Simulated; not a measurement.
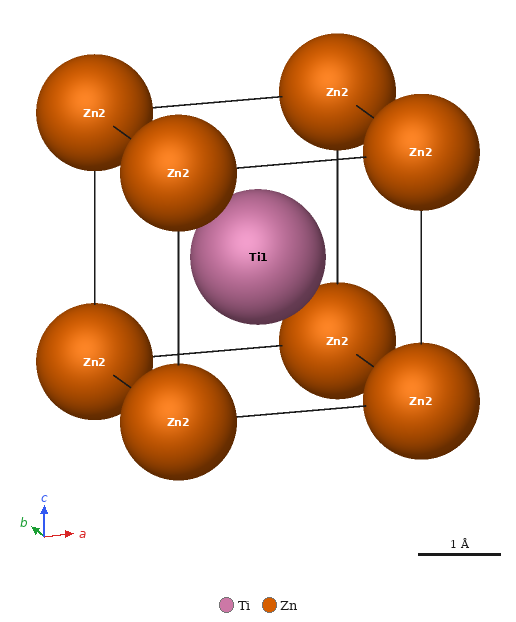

The structure as given in the input (spheres-only view of the cell of the calculation, seen slightly off an axis; atoms are numbered from 1 in the order of the input).

## What a change does: single-point calculation on TiZn

System: TiZn (2 atoms in the cell).
Method of the first run: DFT PBE, scalar-relativistic, plane waves, PAW, no spin polarisation.

The structure derives from a Materials Project entry. Text and figures count atoms from 1; the logs count them from 0 in places.

## Input, the first run
```yaml
crystal:
  lattice:
    - [3.1453936307, 0.0, 0.0]
    - [0.0, 3.1453936307, 0.0]
    - [0.0, 0.0, 3.1453936307]
  atoms:
    - { symbol: Ti, position: [0.5, 0.5, 0.5] }
    - { symbol: Zn, position: [0.0, 0.0, 0.0] }
basis:
  ecutwfc: 420
kpoints:
  mp_grid: { grid: [14, 14, 14] }
hamiltonian:
  xc: pbe
scf:
  occupations: { method: gaussian, width: 0.1 }
output:
  forces: true
  stress: true
  eigenvalues: true
```

Hardware: 1 thread of an x86-64 CPU, shared host.

## Output, shortened to warnings, some set-up lines, iterations and results (the first run)
```
Basis set: ecut = 420 eV, 619 PW (Γ), exchange–correlation on 48×48×48 points (8 copies of the dense FFT grid, shifted against one another)
Symmetry: 48 space group operations
k-points: 120 of 2744
Initial density: superposition of atomic densities (neutral atoms: chi_scale 0, normalization atom), corrected by the library's trained network
[...]
SCF iter   1: F=—  HF=-5819.089411 eV  |F-HF|=—  |Δ(HF+E_count)|=         —  Δρ=4.29e-3  dr2=2.57e-3  ethr=1.77e-3  ⟨swp⟩=4.9  Hψ=9019  notcnv=0
SCF iter   2: F=—  HF=-5819.088859 eV  |F-HF|=—  |Δ(HF+E_count)|=   5.51e-4  Δρ=2.00e-3  dr2=5.64e-4  ethr=1.07e-5  ⟨swp⟩=2.0  Hψ=3480  notcnv=0
SCF iter   3: F=—  HF=-5819.088897 eV  |F-HF|=—  |Δ(HF+E_count)|=   3.81e-5  Δρ=1.04e-3  dr2=1.62e-4  ethr=2.35e-6  ⟨swp⟩=2.0  Hψ=2858  notcnv=0
SCF iter   4: F=—  HF=-5819.088860 eV  |F-HF|=—  |Δ(HF+E_count)|=   3.77e-5  Δρ=1.05e-4  dr2=1.79e-6  ethr=6.74e-7  ⟨swp⟩=2.0  Hψ=2533  notcnv=0
SCF iter   5: F=—  HF=-5819.088864 eV  |F-HF|=—  |Δ(HF+E_count)|=   4.36e-6  Δρ=3.79e-5  dr2=2.07e-7  ethr=7.46e-9  ⟨swp⟩=2.0  Hψ=2887  notcnv=0
SCF iter   6: F=-5819.088864 eV  HF=-5819.088864 eV  |F-HF|=5.77e-9  |Δ(HF+E_count)|=   9.01e-9  Δρ=4.68e-6  dr2=8.72e-9  ethr=4.17e-10  ⟨swp⟩=4.0  Hψ=6341  notcnv=0
SCF 1 converged in 6 iterations: F = -5819.088864 eV  dr2 = 8.72e-9
SCF converged after 6 iterations
Free energy (F): -5819.088864 eV
Harris-Foulkes:  -5819.088864 eV  (|F-HF|=5.77e-9)
Internal energy: -5819.086179 eV  (E = F + TS)
E sigma→0 (E₀):  -5819.087521 eV
Entropy (-TS):   -0.002685 eV (-1.343 meV/atom)
Fermi energy:    12.753034 eV
--- Per-component energies (eV) ---
  E_band       = -92.314534
  E_kinetic    = 403.432436
  E_local      = -2288.720773  (includes V_loc(G=0)·N_el)
  E_nonlocal   = 615.546095
  E_hartree    = 955.029745
  E_xc         = -236.308037
  E_vxc        = -176.010562  (∫ρ·V_xc dr)
  E_paw        = -2868.960658  (= ΣΔE_a)
  E_vpaw       = -556.621020  (= ΣTr[D̂ρ^β])
  E_aug_tail   = -0.000271  (compensation charges beyond the density's cutoff)
  E_ewald      = -2399.104716
  E_smearing   = -0.002685  (= −TS)
  E_closure    = -0.000000  (closes the sum)
  Σ components = -5819.088864   (vs F -5819.088864, Δ=0.00e0)
--- Forces (eV/Å), atoms counted from 1 ---
  atom   1  Ti    -0.00000000    -0.00000000    -0.00000000
  atom   2  Zn    -0.00000000     0.00000000    -0.00000000
  max |Σ_I F_I| component: 7.89e-30 eV/Å
--- Stress (GPa, compression-positive) ---
       -0.022495       0.000000       0.000000
        0.000000      -0.022495       0.000000
        0.000000       0.000000      -0.022495
  P = ⅓ Tr σ = -0.0225 GPa (-0.225 kbar)
```

The second run used a changed input.

## The two runs side by side

| quantity | the first run | the second run |
| --- | --- | --- |
| outcome | converged | converged |
| free energy per atom (eV) | −2909.5444 | −2909.5322 |
| energy per atom, smearing taken to zero (eV) | −2909.5438 | −2909.5313 |
| gap on the mesh (eV) | 0.00 | 0.00 |
| pressure (GPa) | −0.02 | −4.53 |
| volume per atom (Å³) | 15.56 | 16.26 |
| largest force (eV/Å) | 0.000 | 0.000 |
| SCF iterations | 6 | 6 |
| irreducible k-points | 120 | 288 |
| plane waves at Γ | 619 | 627 |
| wall time (shared host) | 2.3 s | 4.9 s |

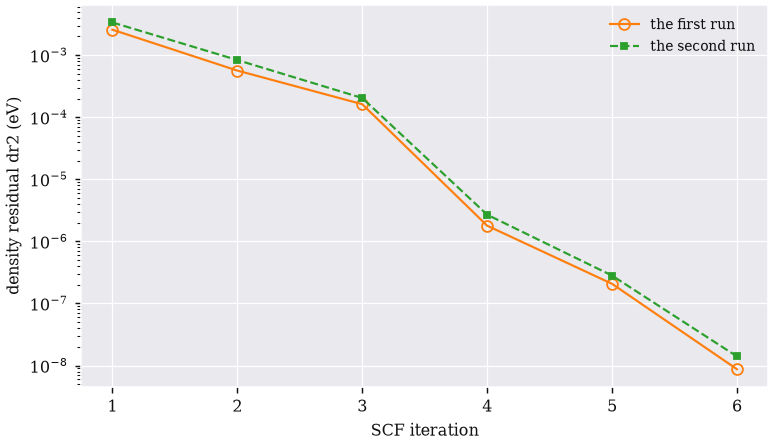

Convergence of the two runs: density residual dr2 against the SCF iteration. The first run takes 6 iterations in all, and the second run takes 6.

Which change of the input explains these differences?

The change (lines with − go, lines with + come):
```diff
-    - [0.0, 0.0, 3.1453936307]
+    - [0.0, 0.0, 3.2869363441]
```

With the same functional and potentials, the second run lies 12.2 meV per atom higher. The pressure goes from −0.02 to −4.53 GPa. The volume per atom goes from 15.56 to 16.26 Å³. The number of SCF iterations is the same. The irreducible k-points go from 120 to 288. The plane waves at Γ go from 619 to 627.

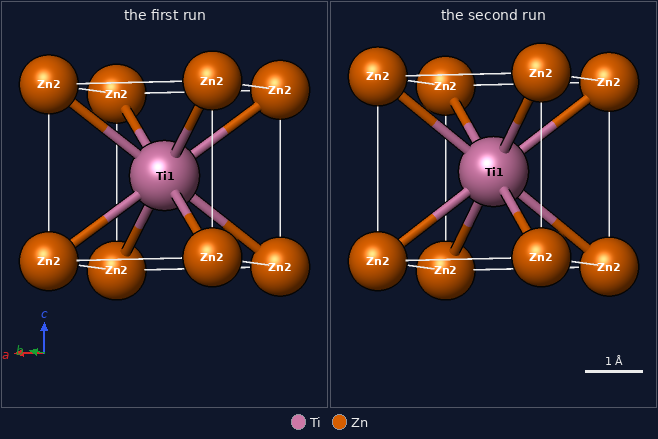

The two input geometries at one scale (ball-and-stick view of the cell of the calculation, seen at an oblique angle). No atom moves by more than 0.005 Å relative to the cell. Cell: a = b stay at 3.145 Å, c 3.145 → 3.287 Å (+4.5 %). Volume +4.5 %. Among the contacts that change: Ti1–Zn2 2.724 → 2.765 Å.

## Output, shortened to warnings, some set-up lines, iterations and results (the second run)
```
Basis set: ecut = 420 eV, 627 PW (Γ), exchange–correlation on 48×48×48 points (8 copies of the dense FFT grid, shifted against one another)
Symmetry: 16 space group operations
k-points: 288 of 2744
Initial density: superposition of atomic densities (neutral atoms: chi_scale 0, normalization atom), corrected by the library's trained network
[...]
SCF iter   1: F=—  HF=-5819.065019 eV  |F-HF|=—  |Δ(HF+E_count)|=         —  Δρ=4.43e-3  dr2=3.36e-3  ethr=1.77e-3  ⟨swp⟩=4.9  Hψ=21451  notcnv=0
SCF iter   2: F=—  HF=-5819.064472 eV  |F-HF|=—  |Δ(HF+E_count)|=   5.47e-4  Δρ=2.08e-3  dr2=8.34e-4  ethr=1.40e-5  ⟨swp⟩=2.1  Hψ=8302  notcnv=0
SCF iter   3: F=—  HF=-5819.064464 eV  |F-HF|=—  |Δ(HF+E_count)|=   8.48e-6  Δρ=1.13e-3  dr2=2.04e-4  ethr=3.48e-6  ⟨swp⟩=2.0  Hψ=6885  notcnv=0
SCF iter   4: F=—  HF=-5819.064409 eV  |F-HF|=—  |Δ(HF+E_count)|=   5.43e-5  Δρ=1.27e-4  dr2=2.69e-6  ethr=8.52e-7  ⟨swp⟩=2.0  Hψ=6083  notcnv=0
SCF iter   5: F=—  HF=-5819.064400 eV  |F-HF|=—  |Δ(HF+E_count)|=   9.29e-6  Δρ=4.39e-5  dr2=2.81e-7  ethr=1.12e-8  ⟨swp⟩=2.0  Hψ=6878  notcnv=0
SCF iter   6: F=-5819.064400 eV  HF=-5819.064400 eV  |F-HF|=9.16e-9  |Δ(HF+E_count)|=   1.16e-7  Δρ=6.26e-6  dr2=1.40e-8  ethr=4.17e-10  ⟨swp⟩=4.1  Hψ=15598  notcnv=0
SCF 1 converged in 6 iterations: F = -5819.064400 eV  dr2 = 1.40e-8
SCF converged after 6 iterations
Free energy (F): -5819.064400 eV
Harris-Foulkes:  -5819.064400 eV  (|F-HF|=9.16e-9)
Internal energy: -5819.060940 eV  (E = F + TS)
E sigma→0 (E₀):  -5819.062670 eV
Entropy (-TS):   -0.003460 eV (-1.730 meV/atom)
Fermi energy:    12.069898 eV
--- Per-component energies (eV) ---
  E_band       = -107.797795
  E_kinetic    = 401.877596
  E_local      = -2342.553700  (includes V_loc(G=0)·N_el)
  E_nonlocal   = 616.020163
  E_hartree    = 974.611246
  E_xc         = -235.527047
  E_vxc        = -174.963250  (∫ρ·V_xc dr)
  E_paw        = -2869.392762  (= ΣΔE_a)
  E_vpaw       = -557.400238  (= ΣTr[D̂ρ^β])
  E_aug_tail   = -0.000224  (compensation charges beyond the density's cutoff)
  E_ewald      = -2364.096212
  E_smearing   = -0.003460  (= −TS)
  E_closure    = -0.000000  (closes the sum)
  Σ components = -5819.064400   (vs F -5819.064400, Δ=0.00e0)
--- Forces (eV/Å), atoms counted from 1 ---
  atom   1  Ti     0.00000000     0.00000000     0.00000000
  atom   2  Zn    -0.00000000    -0.00000000     0.00000000
  max |Σ_I F_I| component: 4.88e-29 eV/Å
--- Stress (GPa, compression-positive) ---
       -4.166053       0.000000       0.000000
        0.000000      -4.166053       0.000000
        0.000000       0.000000      -5.272350
  P = ⅓ Tr σ = -4.5348 GPa (-45.348 kbar)
```
